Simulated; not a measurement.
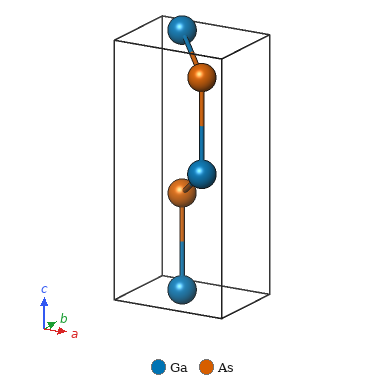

System: GaAs, space group P6_3mc (No. 186). The picture shows the conventional cell.

Input file:
```
crystal:
  lattice:
    - [3.8247167761, 0.0, 0.0]
    - [-1.9123583881, 3.3123018904, 0.0]
    - [0.0, 0.0, 6.3286211978]
  atoms:
    - { symbol: Ga, position: [0.3333333333, 0.6666666667, 1.0007053725] }
    - { symbol: Ga, position: [0.6666666667, 0.3333333333, 0.5007053725] }
    - { symbol: As, position: [0.3333333333, 0.6666666667, 0.3732946275] }
    - { symbol: As, position: [0.6666666667, 0.3333333333, 0.8732946275] }
basis:
  ecutwfc: 420
kpoints:
  mp_grid: { grid: [12, 12, 6] }
hamiltonian:
  xc: pbe
scf:
  occupations: { method: fixed }
output:
  eigenvalues: true
phonons:
  method: dfpt
  dielectric: true
  rigid_motions: translations
  eigenvectors: true
```

Command:
```bash
dft run input.yaml --threads 1 --pin off --max-ram 3072MiB --backend cpu --events-out ev --progress --plain --runs-dir out
```

Computed with an electronic-structure code: harmonic phonon frequencies at the zone centre with atoms at rest in the given cell, without the long-range term of polar modes, the three translations left out, imaginary frequencies are negative; plane waves with PAW datasets, Γ-centred k mesh. Level: PBE, no spin polarisation.

| setting | value |
| --- | --- |
| wave cutoff | 420 eV |
| k mesh | 12×12×6 |
| occupations | fixed |
| pressure | 15 GPa |
| phonon method | linear response |

What does the calculation give for the zone-centre optical phonon frequencies (the three acoustic modes are left out)?

No frequency is imaginary, so the structure is stable to these displacements (zone-boundary modes weren't tested here). The highest mode lies at 308.1 cm⁻¹ (without the field of polar modes). The optical modes lie at 32.9 (×2), 217.7, 288.4, 303.0 (×2), 307.2 (×2), 308.1 cm⁻¹.

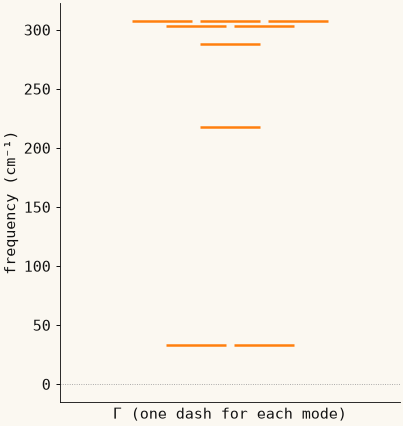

Limits of the calculation: response not fully shown to be converged on the k mesh.

Time and hardware: the PBE phonon run behind this took 6.4 min on one thread of AMD EPYC 9R45 (Zen 5), with a peak memory of 2.7 GiB. The host was shared, and the program was a development build.
